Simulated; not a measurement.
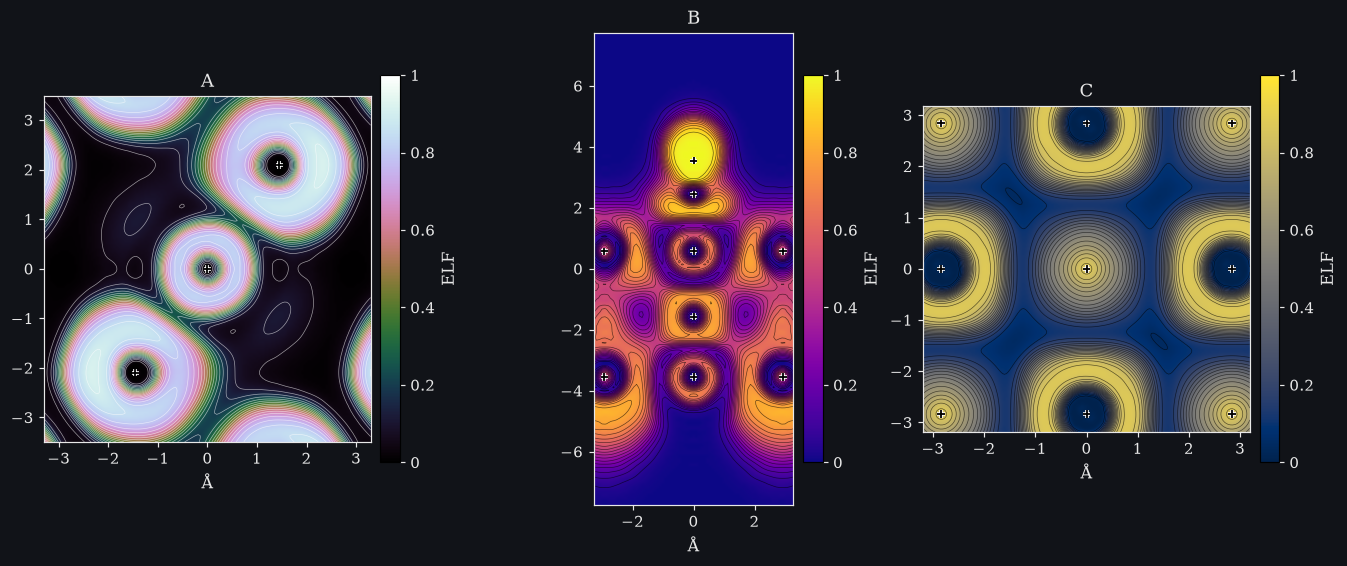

The electron localisation function of 3 systems, each on a plane through atoms (crosses mark nuclei in the plane).

These are results of an electronic-structure code, DFT PBEsol, scalar-relativistic, plane waves, PAW, not measurements.

System 1: AgBr, the (001) plane of the conventional cell. Space group Fm-3m.

```
CELL_PARAMETERS angstrom
5.67400 0.00000 0.00000
0.00000 5.67400 0.00000
0.00000 0.00000 5.67400
ATOMIC_POSITIONS crystal
Ag 0.50000 0.00000 0.00000
Ag 0.00000 0.50000 0.00000
Ag 0.00000 0.00000 0.50000
Ag 0.50000 0.50000 0.50000
Br 0.00000 0.00000 0.00000
Br 0.50000 0.50000 0.00000
Br 0.50000 0.00000 0.50000
Br 0.00000 0.50000 0.50000
```

System 2: Ti$_{4}$Al$_{2}$HC$_{2}$ (slab), the (11̄0) plane of the calculation cell, a cut from vacuum to vacuum. Relaxed with some atoms or directions held in place (force components of up to 0.6 eV/Å remain); computed without spin polarisation.

System 3: ZrS$_{2}$, the (110) plane of the conventional cell. Space group P-3m1.

```
Zr S
1.0
     3.62783    0.00000    0.00000
    -1.81392    3.14179    0.00000
     0.00000    0.00000    5.88570
Zr S
1 2
Direct
  0.00000 0.00000 0.00000
  0.33333 0.66667 0.24682
  0.66667 0.33333 0.75318
```

Question: Match each panel to its system.

Answer: Panel A is system 3, ZrS$_{2}$: the plane holds Zr and S. Zr–S (2.55 Å): the ELF peaks at about 0.85 in the valence shell of S, 0.8 Å from its nucleus, and is about 0.40 at the midpoint. Panel B is system 2, Ti$_{4}$Al$_{2}$HC$_{2}$: the plane holds Ti, Al, C and H. C–H (1.11 Å): the ELF is about 1 at the midpoint (a covalent bond by its length). Panel C is system 1, AgBr: the plane holds Ag and Br. Ag–Br (2.84 Å): the ELF is about 0.20 at the midpoint.

Wall times: PBEsol cell relaxation (2 atoms), 3.3 s on 2 threads of Intel Xeon 6975P-C (Granite Rapids); PBEsol single point (3 atoms), 42 s on one thread of Intel Xeon at 2.5 GHz (Skylake/Cascade Lake); PBEsol relaxation (9 atoms), 2.7 min on one thread (processor not recorded). Launch command of the longest: `dft run input.yaml --threads 1 --pin off --max-ram 3072MiB --backend cpu --events-out ev --progress --plain --runs-dir out`. This isn't a like-for-like benchmark. Some hosts were shared, so the times are rough. The program was a development build.
